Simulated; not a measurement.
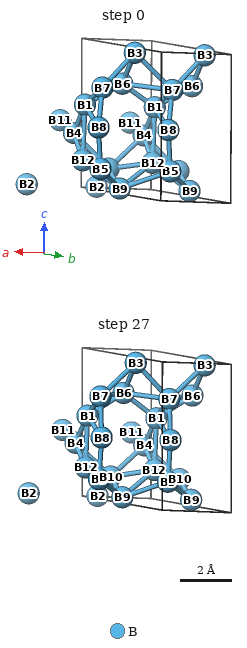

The structure of a crystal of B (set up in P1) before (top) and after (bottom) a relaxation, at one scale.

The picture is a ball-and-stick view of the cell of the calculation, repeated 2 × 1 × 1 with one cell outlined, seen from a free direction.

Computed with an electronic-structure code, DFT PBE+D3(BJ), scalar-relativistic, plane waves, PAW. (plane-wave cutoff 420 eV; k-point mesh 12 × 8 × 6; occupations gaussian; smearing width 0.1 eV; no spin polarisation; cell and atoms relaxed; force threshold 0.005 eV/Å; at most 80 steps)

**Describe what moved and what it gained.**

The energy falls by 5.7 meV per atom in 16 accepted moves (27 points after the start). The largest force component goes from 0.26 to 0.0026 eV/Å. The pressure goes from −1.81 to −0.01 GPa. The line search rejected the trial steps at points 3, 6, 8, 12, 14, 18, 20, 23 and more of the run, counted from 0. The SCF was repeated twice at an unchanged geometry on a basis and grid sized afresh for the cell, which shifted the energy by 0.3 meV per atom at most. The largest move relative to the cell is that of B7, 0.15 Å roughly along +a. The drawn cell changes as follows: a 2.924 → 2.877 Å (−1.6 %), b 5.759 → 5.762 Å (+0.1 %), c 5.896 → 5.880 Å (−0.3 %), α 100.2° → 100.5°, β 90.3° → 90.0°, γ 103.8° → 104.4°; the volume changes by −2.2 %. Among the contacts that change: B5–B9 2.202 → 2.026 Å, B1–B12 2.193 → 2.038 Å, B1–B8 2.136 → 1.991 Å, B3–B5 2.068 → 1.924 Å. Among the angles between lasting bonds that change: B5–B8–B7 149.0° → 162.1°, B8–B5–B9 125.2° → 113.3°, B3–B5–B8 115.9° → 126.9°. The space group, which depends on the tolerance, stays P1 (No. 1). The run took about 40 core-minutes on a shared host.
